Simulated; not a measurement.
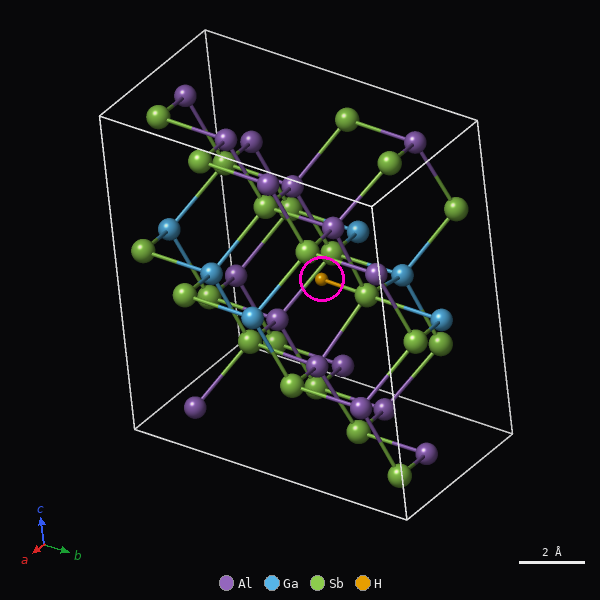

Structure drawing (ball-and-stick), viewed slightly off an axis. Lines trace the edges of the supercell. The host is Al4GaSb5, in a cell of 40 sites, and the cell is neutral. A ring marks the defect's site.

**Identify the point defect.**

An interstitial hydrogen atom. It is bonded to one Sb at about 1.8 Å.

Theory: DFT PBE, scalar-relativistic, plane waves, PAW. Numerical settings: plane-wave cutoff 420 eV, Brillouin-zone sampling on a 2×2×2 mesh, Gaussian smearing of 0.01 eV, collinear spins.

**Does the defect leave unpaired spin?**

Yes, a net moment of 1.0 μB per cell in this solution.

The atoms were relaxed in the host's cell with DFT PBE, scalar-relativistic, plane waves, PAW.

The PBE relaxation behind this (41 atoms in its input) needed 24 min on 4 threads of Intel Xeon Platinum 8375C (Ice Lake), with a peak memory of 5.7 GiB. The machine was shared, and the program was a development build.
